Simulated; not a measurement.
Single-point calculation of Al3Ni2 (part 1 of 2)

Al3Ni2 (slab, 15 atoms in the cell), computed with DFT PBEsol, scalar-relativistic, plane waves, PAW, no spin polarisation.

The structure derives from a Materials Project entry. It belongs to a series of runs on one base structure; here: (0 0 1) slab cut from the bulk. Figures and captions count atoms from 1; the log counts them from 0 in places.

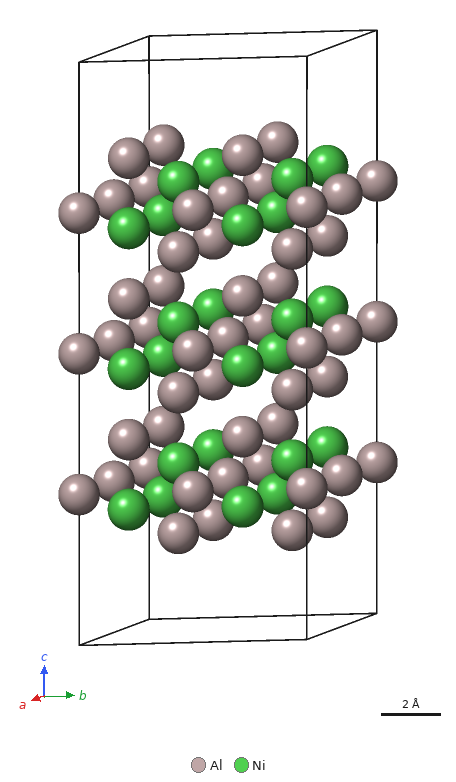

Fig. 1: The structure (spheres-only view of the 2 × 2 repeat of the cell, with the vacuum cut short, seen slightly off an axis). An atom can appear more than once, as a periodic image.

### Results in brief

- outcome: converged
- electrons treated: 135
- free energy: −39556.7993 eV
- work function, top face: 4.31 eV
- work function, bottom face: 4.31 eV
- Fermi energy: 3.796 eV
- gap on the k-point mesh: none (metallic)
- work function (upper face): 4.31 eV
- largest force (length of the vector): 0.414 eV/Å
- hardware: 2 threads of AMD EPYC (Zen 3), 189 GiB of memory available, shared host
- wall time: 72 s (CPU time 2.3 min)
- peak memory: 0.86 GiB

The program warns: the exchange-correlation potential is rough where the density is thin. The run has no spin polarisation, so a magnetic state may lie lower.

### Input
```yaml
crystal:
  lattice:
    - [4.0031396356, 0.0, 0.0]
    - [-2.0015698178, 3.4668206193, 0.0]
    - [0.0, 0.0, 28.1421022229]
  atoms:
    - { symbol: Al, position: [0.3333333333, 0.6666666667, 0.2665046108] }
    - { symbol: Ni, position: [0.6666666667, 0.3333333333, 0.3021874401] }
    - { symbol: Al, position: [0.0, 0.0, 0.3273240368] }
    - { symbol: Ni, position: [0.3333333333, 0.6666666667, 0.3524606335] }
    - { symbol: Al, position: [0.6666666667, 0.3333333333, 0.3881434629] }
    - { symbol: Al, position: [0.3333333333, 0.6666666667, 0.439180574] }
    - { symbol: Ni, position: [0.6666666667, 0.3333333333, 0.4748634033] }
    - { symbol: Al, position: [0.0, 0.0, 0.5] }
    - { symbol: Ni, position: [0.3333333333, 0.6666666667, 0.5251365967] }
    - { symbol: Al, position: [0.6666666667, 0.3333333333, 0.560819426] }
    - { symbol: Al, position: [0.3333333333, 0.6666666667, 0.6118565371] }
    - { symbol: Ni, position: [0.6666666667, 0.3333333333, 0.6475393665] }
    - { symbol: Al, position: [0.0, 0.0, 0.6726759632] }
    - { symbol: Ni, position: [0.3333333333, 0.6666666667, 0.6978125599] }
    - { symbol: Al, position: [0.6666666667, 0.3333333333, 0.7334953892] }
basis:
  ecutwfc: 420
kpoints:
  mp_grid: { grid: [9, 9, 1] }
hamiltonian:
  xc: pbesol
scf:
  occupations: { method: gaussian, width: 0.1 }
output:
  forces: true
  stress: true
  eigenvalues: true
  write_density: true
  write_potential: true
  elf: true
  volumetric_format: npy
efield:
  axis: 3
  dipole_correction: true
  ramp_width: 0.04
```

Run as:
```bash
dft run input.yaml --threads 2 --pin off --max-ram 5120MiB --backend cpu --events-out ev --progress --plain --runs-dir out
```

### Output
```
Engine: dft, x86_64-unknown-linux-gnu
Pseudopotentials: kind: paw
Pseudopotential: Al, paw, valence charge 3, recommended cutoff 420 eV (normal), Al.paw
Pseudopotential: Ni, paw, valence charge 18, recommended cutoff 420 eV (normal), Ni.paw
Functional definition: PBEsol
  exchange = pbesol_x
  correlation = pbesol_c
Crystal: 15 atoms, lattice volume = 390.561 Å³
Basis set: ecut = 420 eV, 7655 PW (Γ), exchange–correlation on 54×54×384 points (8 copies of the dense FFT grid, shifted against one another)
Bands: 83, of which v1, the nominal top of the filled ones, is band 68 counted from 1 (67 counted from 0)
Symmetry: 6 space group operations
k-points: 12 of 81 (time reversal used)
Non-local potential: Al, projectors of the file, l = 0: 2, l = 1: 2, l = 2: 1
Non-local potential: Ni, projectors of the file, l = 0: 3, l = 1: 2, l = 2: 3, l = 3: 1
PAW form: soft (Blöchl's): semilocal exchange-correlation on the pseudo side does not see the compensation charge
PAW frozen core: Al, regenerated for the run's functional, and the local potential with it (the file was generated under x = pbe(κ = 0.804, μ = 0.2195149727645171), c = pbe(β = 0.06672455060314922))
PAW frozen core: Ni, regenerated for the run's functional, and the local potential with it (the file was generated under x = pbe(κ = 0.804, μ = 0.2195149727645171), c = pbe(β = 0.06672455060314922))
PAW one-centre angular grid: Al, 110 points (default); XC on 64 Gauss nodes
PAW one-centre angular grid: Ni, 590 points (default); XC on 64 Gauss nodes
Initial density: superposition of atomic densities (neutral atoms: chi_scale 0, normalization atom), corrected by the library's trained network
Initial wavefunctions: pseudopotential atomic-orbital guess
Functional: x = pbesol(κ = 0.804, μ = 0.12345679012345678), c = pbesol(β = 0.046)
SCF iter   1: F=—  HF=-39556.862281 eV  |F-HF|=—  |Δ(HF+E_count)|=         —  Δρ=1.48e-2  dr2=6.80e-1  ethr=1.77e-3  p=0.000 e·Å  D=2.46e-13 V/Å  ΔV_dip=-0.00 eV  dr2_dipole=1.49e-6  V_vac-E_F(+/−)=4.08/4.08 eV  ⟨swp⟩=9.8  Hψ=4992  notcnv=0  defer=17
efield: sawtooth ramp at fractional position 0.9800 (placed from the atoms, in the widest stretch of the axis that holds none; the zero of the levels goes with the place), width 0.0400; the density the first Hamiltonian is built on has a dipole p = 0.000 e·Å; the dipole correction subtracts the counter field D = 2.46e-13 V/Å, which shifts the + side's vacuum level by -0.00 eV against the − side's; the planar-averaged density in the ramp window peaks in size at 4.2e-5 e/Å³
preconditioner: auto → LDOS  [metal: Δε(μ)=0.058 eV  Ē_g=6.005 eV  σ=0.100 eV  W_gap=0.32  n_scr=98 (ndim 8)  ℏωp=17.5 eV  f_vac=0.426  D(μ)=5.78/eV (n_scr^D=14)  β→1.0]
SCF iter   2: F=—  HF=-39557.101127 eV  |F-HF|=—  |Δ(HF+E_count)|=   2.39e-1  Δρ=3.21e-2  dr2=2.51e0  ethr=5.03e-4  p=0.000 e·Å  D=1.56e-5 V/Å  ΔV_dip=-0.00 eV  dr2_dipole=4.03e-7  V_vac-E_F(+/−)=4.31/4.31 eV  ⟨swp⟩=2.2  Hψ=2032  notcnv=0  defer=115  recentre
SCF iter   3: F=—  HF=-39556.805223 eV  |F-HF|=—  |Δ(HF+E_count)|=   2.96e-1  Δρ=4.37e-3  dr2=6.32e-2  ethr=5.03e-4  p=0.000 e·Å  D=5.48e-6 V/Å  ΔV_dip=-0.00 eV  dr2_dipole=9.93e-8  V_vac-E_F(+/−)=4.20/4.20 eV  ⟨swp⟩=2.4  Hψ=1555  notcnv=0  defer=115
SCF iter   4: F=—  HF=-39556.799574 eV  |F-HF|=—  |Δ(HF+E_count)|=   5.65e-3  Δρ=1.51e-3  dr2=9.07e-3  ethr=4.68e-5  p=0.000 e·Å  D=5.94e-7 V/Å  ΔV_dip=-0.00 eV  dr2_dipole=1.77e-8  V_vac-E_F(+/−)=4.26/4.26 eV  ⟨swp⟩=2.1  Hψ=1635  notcnv=0  defer=115
SCF iter   5: F=—  HF=-39556.799081 eV  |F-HF|=—  |Δ(HF+E_count)|=   4.94e-4  Δρ=4.44e-4  dr2=6.27e-4  ethr=6.72e-6  p=-0.000 e·Å  D=-4.08e-8 V/Å  ΔV_dip=0.00 eV  dr2_dipole=6.88e-9  V_vac-E_F(+/−)=4.29/4.29 eV  ⟨swp⟩=2.2  Hψ=1342  notcnv=0  defer=115
SCF iter   6: F=—  HF=-39556.799121 eV  |F-HF|=—  |Δ(HF+E_count)|=   4.00e-5  Δρ=1.56e-4  dr2=1.03e-4  ethr=4.64e-7  p=0.000 e·Å  D=3.23e-7 V/Å  ΔV_dip=-0.00 eV  dr2_dipole=3.13e-9  V_vac-E_F(+/−)=4.31/4.31 eV  ⟨swp⟩=2.0  Hψ=1370  notcnv=0  defer=115
SCF iter   7: F=—  HF=-39556.799113 eV  |F-HF|=—  |Δ(HF+E_count)|=   7.93e-6  Δρ=1.12e-4  dr2=3.21e-5  ethr=7.66e-8  p=-0.000 e·Å  D=-5.32e-8 V/Å  ΔV_dip=0.00 eV  dr2_dipole=7.48e-10  V_vac-E_F(+/−)=4.31/4.31 eV  ⟨swp⟩=2.0  Hψ=1325  notcnv=0  defer=115
SCF iter   8: F=—  HF=-39556.799286 eV  |F-HF|=—  |Δ(HF+E_count)|=   1.73e-4  Δρ=4.94e-5  dr2=7.71e-6  ethr=2.38e-8  p=-0.000 e·Å  D=-1.22e-7 V/Å  ΔV_dip=0.00 eV  dr2_dipole=2.69e-10  V_vac-E_F(+/−)=4.31/4.31 eV  ⟨swp⟩=2.0  Hψ=1301  notcnv=0  defer=115
SCF iter   9: F=—  HF=-39556.799289 eV  |F-HF|=—  |Δ(HF+E_count)|=   2.55e-6  Δρ=1.13e-5  dr2=3.76e-7  ethr=5.71e-9  p=-0.000 e·Å  D=-1.06e-7 V/Å  ΔV_dip=0.00 eV  dr2_dipole=4.78e-11  V_vac-E_F(+/−)=4.31/4.31 eV  ⟨swp⟩=2.0  Hψ=1316  notcnv=0  defer=115
SCF iter  10: F=-39556.799291 eV  HF=-39556.799290 eV  |F-HF|=3.91e-7  |Δ(HF+E_count)|=   1.77e-6  Δρ=4.27e-6  dr2=6.65e-8  ethr=7.41e-11  p=-0.000 e·Å  D=-5.93e-8 V/Å  ΔV_dip=0.00 eV  dr2_dipole=1.45e-11  V_vac-E_F(+/−)=4.31/4.31 eV  ⟨swp⟩=22.8  Hψ=9281  notcnv=0
SCF 1 converged in 10 iterations: F = -39556.799291 eV  dr2 = 6.65e-8
  greatest PAW one-centre occupation: 1.001 electrons in one spin orbital (limit 2), on the Ni atom at site 1 (counted from 0), in its partial waves of l = 1
```

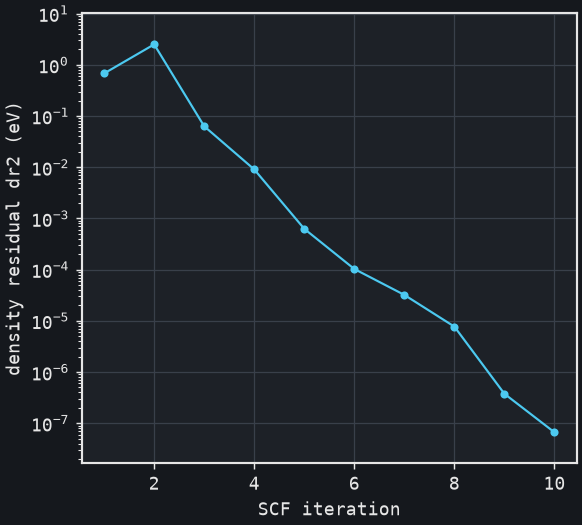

Fig. 2: Convergence of the self-consistent field: density residual dr2 against the SCF iteration. The residual comes down, with one marked jump up, by a factor of about 4, at step 2.

```
WARN: The output density's exchange-correlation potential varies sharply where the density is thin. Do not read a vacuum level from v_tot or v_xc, or from such a field of the output density. On a cell that repeats whose density bears no net charge and no dipole along the vacuum's axis use v_es (v_loc + v_h of the components); under efield.dipole_correction with no amplitude use v_es + v_field, which holds any external_charges[].barrier, or the levels of the report's work_function block, which leave it out; under a non-zero efield.amplitude the vacuum is tilted and has no level; on a cell that repeats and bears such a dipole with no correction it is tilted too, and efield.dipole_correction with no amplitude gives each side of its ramp a level where efield: is served; in a cell that repeats whose density bears a net charge (total_charge, or a fill off its count) it is curved and has none; of a slab under crystal.periodic whose density bears no net charge use v_es, which has a level on each side, short of where the two are joined; of another it falls or rises all the way out and has none; of a slab beside external_charges read slab_vacuum_level instead, which it has where they leave it neutral. The grid or the basis barely resolves most such structure, and the values can differ between equally converged runs; as a rule a tighter scf.convergence.dr2_threshold does not remove it. Where the density itself ripples (under the LDA too) a higher basis.ecutwfc lessens it. The files hold the spikes' plane waves up to the density's cutoff. Files: v_tot_of_output_density and the like, and their columns of v_z.tsv (output.write_potential); v_xc_of_output_density and the like, and their columns of v_comp_z.tsv (output.write_potential_components). Measured: with its Gaussian average of σ = 0.25 Å subtracted twice, the exchange-correlation potential is over 0.1 eV at 7 of the grid points where the equally averaged density (valence and model cores) is under 1e-3 e/Å³, and 0.128 eV at the most among them, at an averaged density of 1.6e-8 e/Å³. The input density's (outcome.potential() and, of a run that writes arrays, v_tot and v_xc) is over 0.1 eV, so measured, at 3444 points of its own thin density, 0.428 eV at the most. See output.write_potential in the manual, Limitations
SCF converged after 10 iterations
Free energy (F): -39556.799291 eV
Harris-Foulkes:  -39556.799290 eV  (|F-HF|=3.91e-7)
Internal energy: -39556.766723 eV  (E = F + TS)
E sigma→0 (E₀):  -39556.783007 eV
Entropy (-TS):   -0.032568 eV (-2.171 meV/atom)
Fermi energy:    3.795991 eV
Dipole field:    D = 0.000004 V/Å  (p = 0.000008 e·Å, saw-weighted, corrected)
Work function:   Φ+ = 4.3136 eV   Φ− = 4.3137 eV
Levels:          The Fermi level and band energies are counted from a zero that moves with the ramp; work functions are not
--- Per-component energies (eV) ---
  E_band       = -3278.173204
  E_kinetic    = 1926.790897
  E_local      = -168379.171049  (includes V_loc(G=0)·N_el)
  E_nonlocal   = 3908.029961
  E_hartree    = 81688.720539
  E_xc         = -867.870619
  E_vxc        = -926.796740  (∫ρ·V_xc dr)
  E_paw        = -13667.757020  (= ΣΔE_a)
  E_vpaw       = -3184.446294  (= ΣTr[D̂ρ^β])
  E_aug_tail   = 0.003016  (compensation charges beyond the density's cutoff)
  E_efield     = 0.000000  (sawtooth field / dipole correction)
  E_vefield    = 0.000000  (∫n·V_field dr)
  E_ewald      = 55833.131569
  E_core_change = 1.355984  (= ΣΔE_core)
  E_smearing   = -0.032568  (= −TS)
  E_closure    = -0.000000  (closes the sum)
  Σ components = -39556.799291   (vs F -39556.799291, Δ=0.00e0)
```
